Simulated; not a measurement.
**Geometry relaxation, with input and output: NbN (part 1 of 2)**

NbN (P-6m2, 2 atoms in the cell), computed with DFT r2SCAN, scalar-relativistic, plane waves, PAW, no spin polarisation.

The structure was made by swapping elements on the sites of another compound; it need not be a known phase. It belongs to a series of runs on one base structure; here: Ta -> Nb on all its sites, cell and atoms relaxed. Figures and captions count atoms from 1; the log counts them from 0 in places.

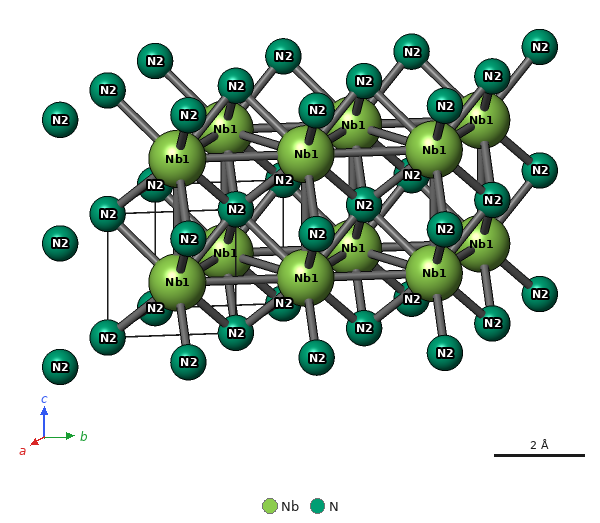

**Figure 1.** The starting structure (ball-and-stick view of the cell of the calculation, repeated 2 × 3 × 2, seen slightly off an axis; atoms are numbered from 1 in the order of the input). Near neighbours in the crystal (not all of them lie inside the picture): Nb has 6 N at 2.19 Å and 8 Nb at 2.84 to 2.89 Å; N has 6 Nb at 2.19 Å.

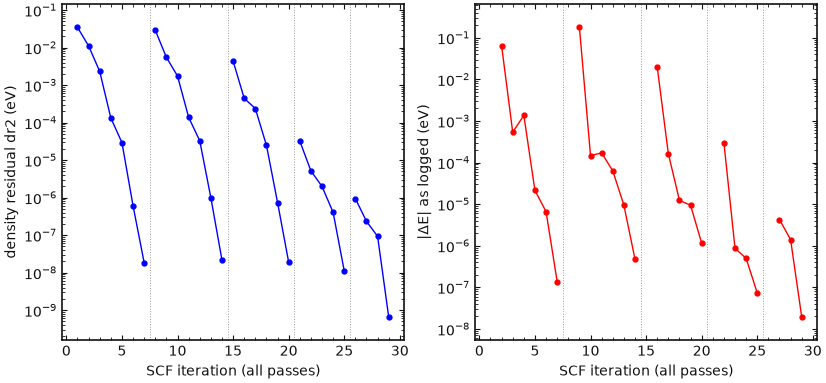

**Figure 2.** Convergence of the self-consistent field: density residual dr2 and size of the energy change against the SCF iteration. The dotted lines part the SCF passes of the relaxation: geometry steps, rejected trials and re-solves on a re-selected basis. The 5 passes take 4 to 7 iterations each, 29 in all.

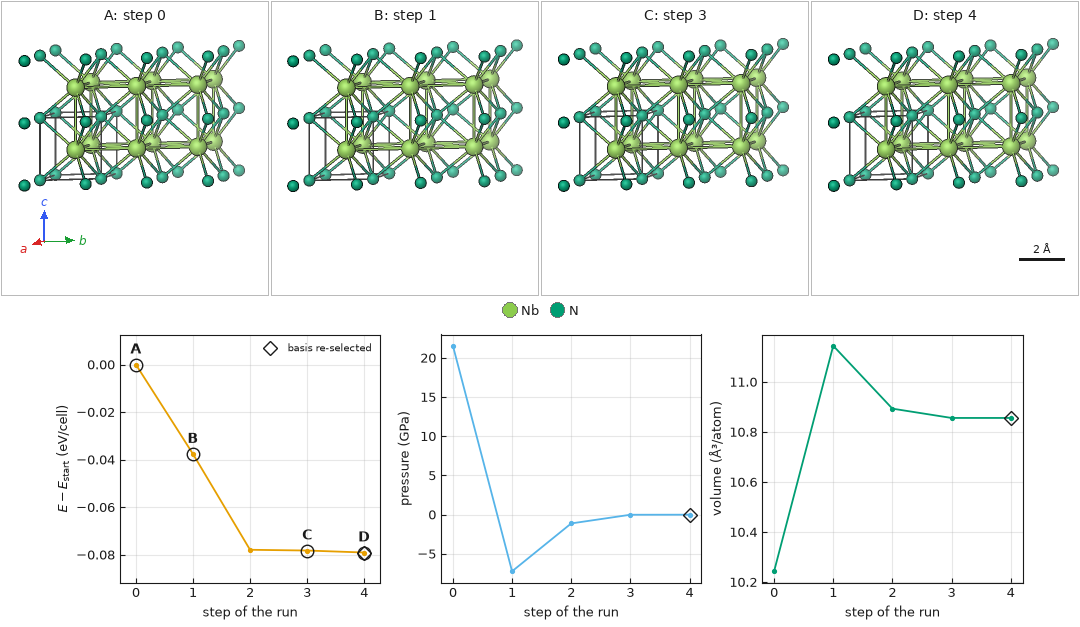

**Figure 3.** Frames of the relaxation (ball-and-stick view of the cell of the calculation, repeated 2 × 3 × 2, seen at an oblique angle) above the curves, on which the letters mark them (the first geometry is step 0 here and step 1 in the log).

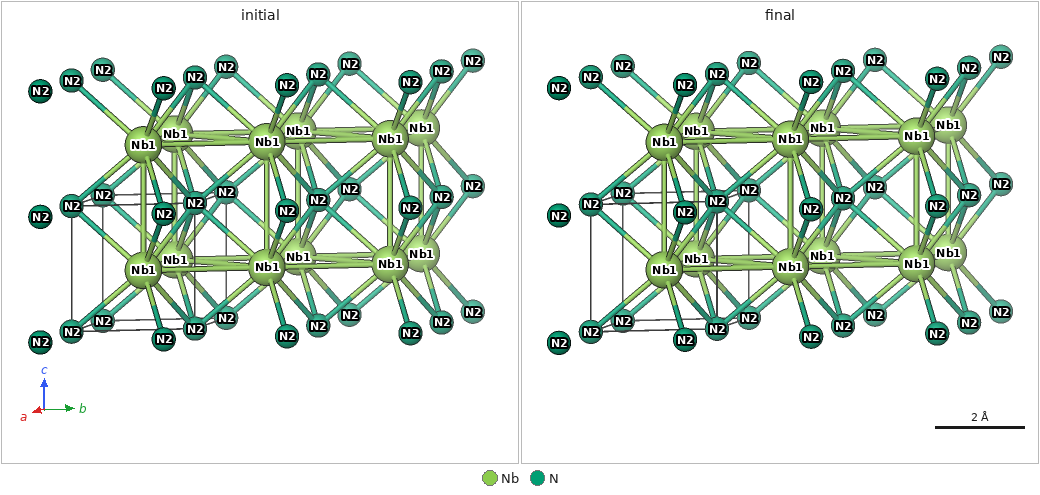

**Figure 4.** Before (left) and after (right) the relaxation, at one scale (ball-and-stick view of the cell of the calculation, repeated 2 × 3 × 2, seen at an oblique angle). The atoms keep their places relative to the cell (all moves are under 0.005 Å). The volume changes by +6.0 %, with a = b 2.888 → 2.951 Å (+2.2 %), c 2.837 → 2.878 Å (+1.5 %). Among the contacts that change: Nb1–Nb1 2.888 → 2.951 Å, Nb1–N2 2.189 → 2.230 Å. The space group stays P-6m2 (No. 187). The energy falls by 78.2 meV per cell of the calculation in 3 geometry steps. All forces vanish by symmetry, so only the cell relaxes. The pressure goes from 21.54 to −0.01 GPa. A last SCF at the same geometry on a re-selected plane-wave basis shifts the energy by −0.8 meV per cell of the calculation. (Atoms are counted from 1 in the order of the input.)

The input that produced these results follows, with the program's output.

### The input
```yaml
crystal:
  lattice:
    - [2.887622224, 0.0, 0.0]
    - [-1.443811112, 2.5007542025, 0.0]
    - [0.0, 0.0, 2.8369382914]
  atoms:
    - { symbol: Nb, position: [0.3333333333, 0.6666666667, 0.5] }
    - { symbol: "N", position: [0.0, 0.0, 0.0] }
basis:
  ecutwfc: 500
kpoints:
  mp_grid: { grid: [6, 6, 8] }
hamiltonian:
  xc: r2scan
scf:
  occupations: { method: gaussian, width: 0.1 }
output:
  forces: true
  stress: true
  eigenvalues: true
relax:
  adjacent_minimum: "off"
  f_tol: 0.05
  max_steps: 60
  cell: { stress_tol: 0.5 }
```

Command:
```bash
dft run input.yaml --threads 1 --pin off --max-ram 2560MiB --backend cpu --events-out ev --progress --plain --runs-dir out
```

### Output
```
Engine: dft, x86_64-unknown-linux-gnu
Pseudopotentials: kind: paw
Pseudopotential: Nb, paw, valence charge 13, recommended cutoff 500 eV (meta_gga), Nb.paw
Pseudopotential: N, paw, valence charge 5, recommended cutoff 500 eV (meta_gga), N.paw
Functional definition: r2SCAN
  parameter k0 = 0.174
  parameter k1 = 0.065
  parameter a1 = 4.9479
  exchange = r2scan_x(k0 = k0, k1 = k1, a1 = a1)
  correlation = r2scan_c
Crystal: 2 atoms, lattice volume = 20.486 Å³
Basis set: ecut = 500 eV, 527 PW (Γ), exchange–correlation on 96×96×96 points (64 copies of the dense FFT grid, shifted against one another)
Bands: 13, of which v1, the nominal top of the filled ones, is band 9 counted from 1 (8 counted from 0)
Symmetry: 12 space group operations
Space group: P-6m2 (ITA 187), of the structure as read, at distance tolerance 2.7e-5 Å
k-points: 35 of 288 (time reversal used)
Non-local potential: Nb, projectors of the file, l = 0: 3, l = 1: 2, l = 2: 2, l = 3: 1
Non-local potential: N, projectors of the file, l = 0: 2, l = 1: 2, l = 2: 1
PAW form: soft (Blöchl's): semilocal exchange-correlation on the pseudo side does not see the compensation charge
PAW frozen core: Nb, regenerated for the run's functional (the file was generated under x = pbe(κ = 0.804, μ = 0.2195149727645171), c = pbe(β = 0.06672455060314922))
PAW frozen core: N, regenerated for the run's functional (the file was generated under x = pbe(κ = 0.804, μ = 0.2195149727645171), c = pbe(β = 0.06672455060314922))
PAW one-centre angular grid: Nb, 590 points (default); XC on 160 Gauss nodes
PAW one-centre angular grid: N, 302 points (default); XC on 160 Gauss nodes
Initial density: superposition of atomic densities (neutral atoms: chi_scale 0, normalization atom), corrected by the library's trained network
Initial wavefunctions: pseudopotential atomic-orbital guess
Functional: x = r2scan, c = r2scan; τ floored in thin density (d = 2e-4 eV/Å³)
SCF iter   1: F=—  HF=-4950.962743 eV  |F-HF|=—  |Δ(HF+E_count)|=         —  Δρ=1.52e-2  dr2=3.47e-2  dr2_τ=1.48e-1  ethr=1.77e-3  ⟨swp⟩=5.3  Hψ=2390  notcnv=0
preconditioner: auto → none  [insulator: Δε(μ)=0.169 eV  Ē_g=11.193 eV  σ=0.100 eV  W_gap=0.77  n_scr=8 (ndim 8)  ℏωp=25.9 eV  f_vac=0.000  D(μ)=0.10/eV (n_scr^D=0)  ε∞_Penn≈6.4]
SCF iter   2: F=—  HF=-4951.027066 eV  |F-HF|=—  |Δ(HF+E_count)|=   6.43e-2  Δρ=9.85e-3  dr2=1.11e-2  dr2_τ=3.67e-3  ethr=1.93e-4  ⟨swp⟩=2.0  Hψ=1050  notcnv=0
SCF iter   3: F=—  HF=-4951.026529 eV  |F-HF|=—  |Δ(HF+E_count)|=   5.37e-4  Δρ=5.30e-3  dr2=2.32e-3  dr2_τ=2.98e-4  ethr=6.16e-5  ⟨swp⟩=2.1  Hψ=619  notcnv=0
SCF iter   4: F=—  HF=-4951.027884 eV  |F-HF|=—  |Δ(HF+E_count)|=   1.36e-3  Δρ=1.17e-3  dr2=1.33e-4  dr2_τ=3.35e-5  ethr=1.29e-5  ⟨swp⟩=2.1  Hψ=637  notcnv=0
SCF iter   5: F=—  HF=-4951.027906 eV  |F-HF|=—  |Δ(HF+E_count)|=   2.13e-5  Δρ=3.94e-4  dr2=2.94e-5  dr2_τ=1.45e-6  ethr=7.39e-7  ⟨swp⟩=2.7  Hψ=771  notcnv=0
SCF iter   6: F=—  HF=-4951.027899 eV  |F-HF|=—  |Δ(HF+E_count)|=   6.60e-6  Δρ=6.48e-5  dr2=6.04e-7  dr2_τ=2.70e-8  ethr=1.63e-7  ⟨swp⟩=2.1  Hψ=578  notcnv=0
SCF iter   7: F=-4951.027899 eV  HF=-4951.027899 eV  |F-HF|=6.44e-9  |Δ(HF+E_count)|=   1.37e-7  Δρ=1.01e-5  dr2=1.84e-8  dr2_τ=9.44e-10  ethr=5.56e-10  ⟨swp⟩=5.9  Hψ=2207  notcnv=0
SCF 1 converged in 7 iterations: F = -4951.027899 eV  dr2 = 1.84e-8
  greatest PAW one-centre occupation: 1.000 electrons in one spin orbital (limit 2), on the Nb atom at site 0 (counted from 0), in its partial waves of l = 0
relax step   1: F+E_penalty+E_count = -4951.02789928 eV  Δ(F+E_penalty+E_count) = +0.000e0 eV  max|allowed force component| = 9.252e-17 eV/Å  Δτ_max = 0.0000 Å  P = +21.537 GPa  Ω = 20.486 Å³  (7 SCF iters, dr2 threshold 1.00e-7 eV, accepted)
Crystal: 2 atoms, lattice volume = 22.289 Å³
Basis set: ecut = 500 eV, 599 PW (Γ), exchange–correlation on 96×96×96 points (64 copies of the dense FFT grid, shifted against one another)
Initial density: handed on by an earlier stage of this run
Initial wavefunctions: those handed on with the density
iter 1 solved again at ethr=1.58e-4 eV; its pass at ethr=3.10e-3 eV (dr2=2.84e-2 eV) is discarded
SCF iter   1: F=—  HF=-4950.887653 eV  |F-HF|=—  |Δ(HF+E_count)|=         —  Δρ=1.18e-2  dr2=2.91e-2  dr2_τ=1.63e-1  ethr=1.58e-4  ⟨swp⟩=1.0  Hψ=3062  notcnv=0
preconditioner: auto → none  [insulator: Δε(μ)=0.179 eV  Ē_g=10.280 eV  σ=0.100 eV  W_gap=0.79  n_scr=8 (ndim 8)  ℏωp=24.9 eV  f_vac=0.000  D(μ)=0.14/eV (n_scr^D=0)  ε∞_Penn≈6.9]
SCF iter   2: F=—  HF=-4951.065409 eV  |F-HF|=—  |Δ(HF+E_count)|=   1.78e-1  Δρ=5.41e-3  dr2=5.50e-3  dr2_τ=2.00e-3  ethr=1.58e-4  ⟨swp⟩=2.0  Hψ=905  notcnv=0
SCF iter   3: F=—  HF=-4951.065263 eV  |F-HF|=—  |Δ(HF+E_count)|=   1.46e-4  Δρ=3.11e-3  dr2=1.75e-3  dr2_τ=2.43e-4  ethr=3.05e-5  ⟨swp⟩=2.2  Hψ=653  notcnv=0
SCF iter   4: F=—  HF=-4951.065434 eV  |F-HF|=—  |Δ(HF+E_count)|=   1.71e-4  Δρ=9.88e-4  dr2=1.39e-4  dr2_τ=3.45e-5  ethr=9.70e-6  ⟨swp⟩=2.0  Hψ=609  notcnv=0
SCF iter   5: F=—  HF=-4951.065497 eV  |F-HF|=—  |Δ(HF+E_count)|=   6.31e-5  Δρ=4.53e-4  dr2=3.28e-5  dr2_τ=2.76e-6  ethr=7.71e-7  ⟨swp⟩=2.1  Hψ=735  notcnv=0
SCF iter   6: F=—  HF=-4951.065506 eV  |F-HF|=—  |Δ(HF+E_count)|=   9.51e-6  Δρ=8.21e-5  dr2=9.92e-7  dr2_τ=6.44e-8  ethr=1.82e-7  ⟨swp⟩=2.8  Hψ=762  notcnv=0
SCF iter   7: F=-4951.065507 eV  HF=-4951.065507 eV  |F-HF|=5.45e-9  |Δ(HF+E_count)|=   4.77e-7  Δρ=1.06e-5  dr2=2.16e-8  dr2_τ=1.16e-9  ethr=1.11e-9  ⟨swp⟩=5.7  Hψ=2177  notcnv=0
SCF 2 converged in 7 iterations: F = -4951.065507 eV  dr2 = 2.16e-8
relax step   2: F+E_penalty+E_count = -4951.06550687 eV  Δ(F+E_penalty+E_count) = -3.761e-2 eV  max|allowed force component| = 2.776e-17 eV/Å  Δτ_max = 0.0000 Å  P = -7.231 GPa  Ω = 22.289 Å³  energy of the carried Pulay correction = -1.176e-3 eV  (7 SCF iters, dr2 threshold 2.00e-7 eV, accepted)
Crystal: 2 atoms, lattice volume = 21.786 Å³
Basis set: ecut = 500 eV, 551 PW (Γ), exchange–correlation on 96×96×96 points (64 copies of the dense FFT grid, shifted against one another)
iter 1 solved again at ethr=2.52e-5 eV; its pass at ethr=3.10e-3 eV (dr2=4.53e-3 eV) is discarded
```

Run time: the r2SCAN cell relaxation behind this (2 atoms in its input) took 4.2 s of wall time on one thread of AMD EPYC 9R45 (Zen 5), with a peak memory of 0.42 GiB. The host was shared, and the program was a development build.
